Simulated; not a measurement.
The coordinates of a crystal:

```
CELL_PARAMETERS angstrom
12.27742 0.00000 0.00000
0.00000 3.04731 0.00000
-1.37710 0.00000 5.64500
ATOMIC_POSITIONS crystal
Ga 0.34127 0.00000 0.68542
Ga 0.15873 0.50000 0.31458
Ga 0.40948 0.50000 0.20460
Ga 0.09052 0.00000 0.79540
O 0.00377 0.50000 0.74407
O 0.49623 0.00000 0.25593
O 0.32678 0.50000 0.43723
O 0.17322 0.00000 0.56277
O 0.16528 0.00000 0.10959
O 0.33472 0.50000 0.89041
Ga 0.84127 0.50000 0.68542
Ga 0.65873 0.00000 0.31458
Ga 0.90948 0.00000 0.20460
Ga 0.59052 0.50000 0.79540
O 0.50377 0.00000 0.74407
O 0.99623 0.50000 0.25593
O 0.82678 0.00000 0.43723
O 0.67322 0.50000 0.56277
O 0.66528 0.50000 0.10959
O 0.83472 0.00000 0.89041
```

> Work out the structure from the coordinates.

The stoichiometry is Ga2O3. It belongs to space group C2/m (No. 12) and has a base-centred monoclinic lattice. In the cell are 8 Ga, 12 O, which makes 4 formula units. Ga takes two kinds of site: 4i with six O in a distorted octahedral arrangement at 1.94 to 2.08 Å; 4i with four O in a distorted tetrahedral arrangement at 1.84 to 1.87 Å. O takes three kinds of site: 4i with three Ga in a distorted trigonal planar arrangement at 1.84 to 1.94 Å; 4i with four Ga in a distorted tetrahedral arrangement at 1.87 to 2.08 Å; 4i with three Ga at 1.84 to 1.95 Å. The bonds build a three-dimensional framework.

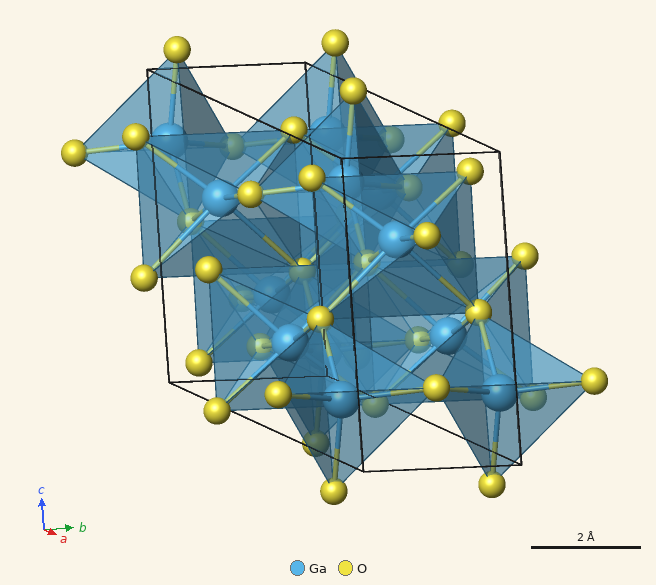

Structure drawing (polyhedral), viewed slightly off an axis. The parallelepiped is the conventional unit cell. Some atoms of the next cells are drawn as well. Colours: gallium blue, oxygen yellow.

The cell started as a structure listed in the Materials Project. A relaxation with DFT PBEsol, scalar-relativistic, plane waves, PAW gave the geometry drawn.

Timing: a run of the PBEsol cell relaxation behind this (10 atoms in its input) took 2.7 min of wall time on 4 threads of Intel Xeon at 2.5 GHz (Skylake/Cascade Lake), with a peak memory of 1 GiB. Launch command: `dft run input.yaml --threads 4 --pin off --max-ram 10240MiB --backend cpu --events-out ev --progress --plain --runs-dir out`. The host was shared, so the time is rough. The program was a development build.
